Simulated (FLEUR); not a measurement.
**AgCl: 7 runs along one coordinate**

System: AgCl (Fm-3m, 2 atoms in the cell).
Method: Kohn-Sham DFT of a periodic cell, PBE, all-electron, no spin polarisation (FLEUR MaX-R8.1 (later development tree)).

The 7 runs differ only in the geometry, by an even scaling of the cell at fixed fractional positions. The structure derives from an entry of the Crystallography Open Database.

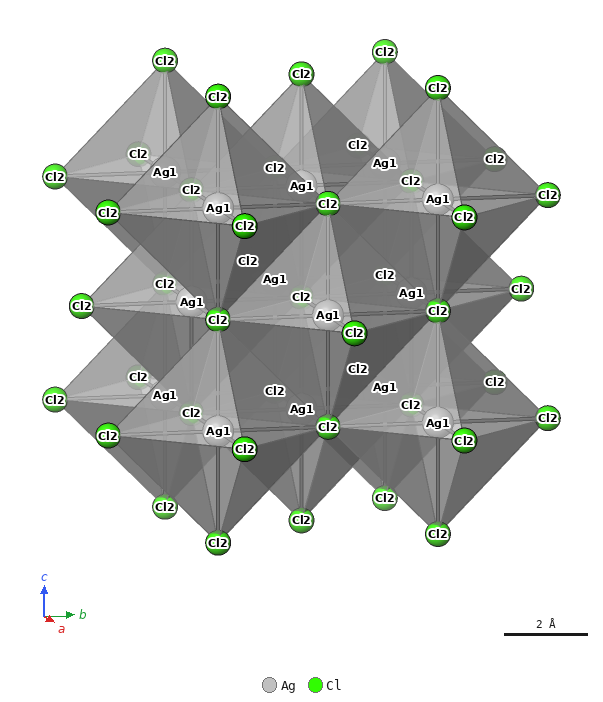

Figure 1. The structure of run 4 (polyhedral view of the cell 4 times as large as that of the calculation, set on its symmetry axes, seen slightly off an axis; polyhedra are completed across the faces of the cell; atoms are numbered from 1 in the order of the input).

### Input of run 4
```
<?xml version="1.0" encoding="UTF-8" standalone="no"?>
<fleurInput fleurInputVersion="0.39">
   <comment>
      AgCl                                                                                                
   </comment>
   <calculationSetup>
      <cutoffs Kmax="4.92" Gmax="15.3" GmaxXC="15.3" numbands="0"/>
      <scfLoop itmax="60" minDistance="0.00001" maxIterBroyd="15" imix="Anderson" alpha="0.05" precondParam="0.0" spinf="2.0" sdNocoIR="T"/>
      <coreElectrons ctail="T" frcor="F" kcrel="0" coretail_lmax="0"/>
      <xcFunctional name="pbe" relativisticCorrections="F"/>
      <magnetism jspins="1"/>
      <soc l_soc="F" theta="0.0" phi="0.0" spav="F"/>
      <expertModes spex="0" secvar="F"/>
      <geometryOptimization l_f="T" forcealpha="1.0" forcemix="BFGS" epsdisp="0.0005" epsforce="0.0002"/>
      <ldaU l_linMix="F" mixParam="0.05" spinf="1.0"/>
   </calculationSetup>
   <cell>
      <bzIntegration valenceElectrons="26.0" mode="hist" fermiSmearingEnergy="0.00183747">
         <kPointListSelection listName="default-1"/>
         <!-- k-points included here -->
         <xi:include xmlns:xi="http://www.w3.org/2001/XInclude" href="kpts.xml"> </xi:include>
      </bzIntegration>
      <!-- symmetry operations included here -->
      <xi:include xmlns:xi="http://www.w3.org/2001/XInclude" href="sym.xml"> </xi:include>
      <bulkLattice scale="1.0">
         <bravaisMatrix>
            <row-1>    0.0000000000000000     5.1684009507809998     5.1684009507809998</row-1>
            <row-2>    5.1684009507809998     0.0000000000000000     5.1684009507809998</row-2>
            <row-3>    5.1684009507809998     5.1684009507809998     0.0000000000000000</row-3>
         </bravaisMatrix>
      </bulkLattice>
   </cell>
   <atomSpecies>
      <species name="Silver (Ag)" element="Ag" atomicNumber="47">
         <mtSphere radius="2.65" gridPoints="879" logIncrement="0.015"/>
         <atomicCutoffs lmax="11" lnonsphr="8"/>
         <electronConfig flipSpins="F">
            <coreConfig>(1s1/2) (2s1/2) (2p1/2) (2p3/2) (3s1/2) (3p1/2) (3p3/2) (3d3/2) (3d5/2)</coreConfig>
            <valenceConfig>(4s1/2) (4p1/2) (4p3/2) (5s1/2) (4d3/2) (4d5/2)</valenceConfig>
            <stateOccupation state="(5s1/2)" spinUp="0.500000" spinDown="0.500000"/>
         </electronConfig>
         <energyParameters s="5" p="5" d="4" f="4"/>
         <lo type="SCLO" l="0" n="4" eDeriv="0"/>
         <lo type="SCLO" l="1" n="4" eDeriv="0"/>
         <lo type="SCLO" l="1" n="4" eDeriv="1"/>
         <lo type="SCLO" l="2" n="4" eDeriv="2"/>
         <lo type="SCLO" l="3" n="4" eDeriv="2"/>
      </species>
      <species name="Chlorine (Cl)" element="Cl" atomicNumber="17">
         <mtSphere radius="1.99" gridPoints="677" logIncrement="0.017"/>
         <atomicCutoffs lmax="8" lnonsphr="6"/>
         <electronConfig flipSpins="F">
            <coreConfig>(1s1/2) (2s1/2) (2p1/2) (2p3/2)</coreConfig>
            <valenceConfig>(3s1/2) (3p1/2) (3p3/2)</valenceConfig>
            <stateOccupation state="(3p1/2)" spinUp="0.833333" spinDown="0.833333"/>
            <stateOccupation state="(3p3/2)" spinUp="1.666667" spinDown="1.666667"/>
         </electronConfig>
         <energyParameters s="3" p="3" d="3" f="4"/>
         <lo type="SCLO" l="0" n="3" eDeriv="2"/>
         <lo type="SCLO" l="1" n="3" eDeriv="2"/>
         <lo type="SCLO" l="2" n="3" eDeriv="2"/>
         <lo type="SCLO" l="3" n="4" eDeriv="2"/>
      </species>
   </atomSpecies>
   <atomGroups>
      <atomGroup species="Silver (Ag)">
         <relPos label="                   1">.0000000000 .0000000000 .0000000000</relPos>
         <force calculate="T" relaxXYZ="TTT"/>
      </atomGroup>
      <atomGroup species="Chlorine (Cl)">
         <relPos label="                   2">1.000/2.000 1.000/2.000 1.000/2.000</relPos>
         <force calculate="T" relaxXYZ="TTT"/>
      </atomGroup>
   </atomGroups>
   <output dos="F" band="F" slice="F">
      <checks vchk="F" cdinf="F"/>
      <bandDOS minEnergy="-.5*Htr" maxEnergy="0.5*Htr" sigma="0.015" storeEVData="T"/>
      <vacuumDOS vacdos="F" integ="F" star="F" nstars="0" locx1="0.0" locy1="0.0" locx2="0.0" locy2="0.0" nstm="0" tworkf="0.0"/>
      <unfoldingBand unfoldBand="F" supercellX="1" supercellY="1" supercellZ="1"/>
      <plotting iplot="0" polar="F">
         <plot TwoD="T" vec1="  1.0  0.0  0.0" vec2="  0.0  1.0  0.0" vec3="  0.0  0.0  1.0" zero="  0.0  0.0  0.0" file="plot"/>
      </plotting>
      <chargeDensitySlicing numkpt="0" minEigenval="0.0" maxEigenval="0.0" nnne="0" pallst="F"/>
      <specialOutput eonly="F"/>
      <moessbauerParams electricFieldGradient="T" isomerShift="T" coreHyperfine="T" valenceHyperfine="T"/>
      <magneticCircularDichroism mcd="F" energyLo="-10.0" energyUp="0.0"/>
   </output>
  <!-- We include the file relax.xml here to enable relaxations (see documentation) -->
  <xi:include xmlns:xi="http://www.w3.org/2001/XInclude" href="relax.xml"> <xi:fallback/> </xi:include>
</fleurInput>
```

Command:
```bash
inpgen -f crystal.txt -profile fastHighL; fleur_MPI
```

Run 6 has the same physical settings and fractional positions; its lattice vectors (Å) are:
```
   0.000000    2.770991    2.770991
   2.770991    0.000000    2.770991
   2.770991    2.770991    0.000000
```

### Results, with one run withheld

```csv
run,volume per atom (Å³),"free energy per atom, from the lowest run given (meV)",gap on the mesh (eV)
1,19.231,63.93,0.91
2,19.640,44.65,0.91
3,20.049,29.35,0.91
4,20.458,17.62,0.91
5,20.868,9.04,0.91
6,21.277,?,?
7,21.686,0.00,0.92
```

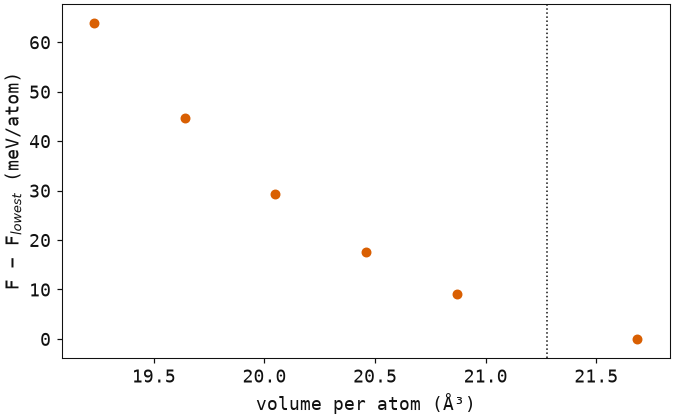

Figure 2. Free energy per atom of the runs given; the dotted line marks run 6.

What should run 6 give?

A cubic polynomial in V^(−2/3) (the Birch–Murnaghan form), fitted to the 6 runs given, misses them by at most 0.01 meV per atom. With x = V^(−2/3) − 0.13440 Å⁻², it reads F = 21.885 + 6298.1 x + 4.4833e+05 x² + 2.1821e+06 x³ (meV per atom). At run 6 it gives 3.27 meV per atom, and the run itself gives 3.27. The fit has no minimum inside this range.

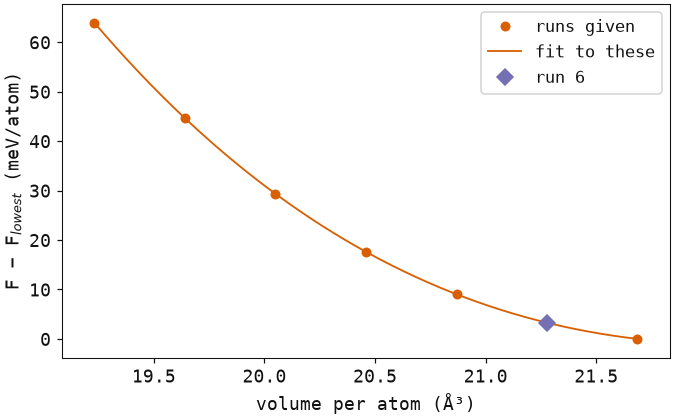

Figure 3. The fit and the withheld run.

### Output (run 6)
```
Welcome to FLEUR        (www.flapw.de)
      MaX-Release 8.1          (www.max-centre.eu)

 ========== k-point set info ==========
 Selected k-point list: default-1
 k-point list type: mesh
 8 x 8 x 8
 Number of k points: 29

 ------------Calculation Setup---------------------------
 Number of MPI-tasks      :            1
 Number of PE/node        :            1
 Number of OMP-threads    :            1
 Most efficient MPI parallelization for:
           1          29
 Additional eigenvalue parallelization possible
 Number of basis functions:          674
 Approximate size of matrices (H+S) per k-point:         0.007 GB
 --------------------------------------------------------

 Iteration:     1   Distance:       5.09467162 me/bohr^3

 Iteration:     2   Distance:       4.51360983 me/bohr^3

 Iteration:     3   Distance:       2.49122967 me/bohr^3

 Iteration:     4   Distance:       1.29052678 me/bohr^3

 Iteration:     5   Distance:       0.99008005 me/bohr^3

 Iteration:     6   Distance:       0.21015490 me/bohr^3

 Iteration:     7   Distance:       0.13211263 me/bohr^3

 Iteration:     8   Distance:       0.02176588 me/bohr^3

 Iteration:     9   Distance:       0.00695678 me/bohr^3

 Iteration:    10   Distance:       0.00262310 me/bohr^3

 Iteration:    11   Distance:       0.00041561 me/bohr^3

 Iteration:    12   Distance:       0.00033690 me/bohr^3

 Iteration:    13   Distance:       0.00006880 me/bohr^3

 Iteration:    14   Distance:       0.00000975 me/bohr^3

 ********************************************************************
 Run finished successfully
 Stop message:
   all done
 ********************************************************************
```

Wall-clock times with 2 atoms in the input: PBE equation of state (6 runs), 76 to 98 s each; PBE single point, 2.1 min. They ran on one thread of Intel Xeon Platinum 8488C (Sapphire Rapids). The times give a sense of scale, and aren't a controlled comparison. The hosts were shared, so the times are rough.
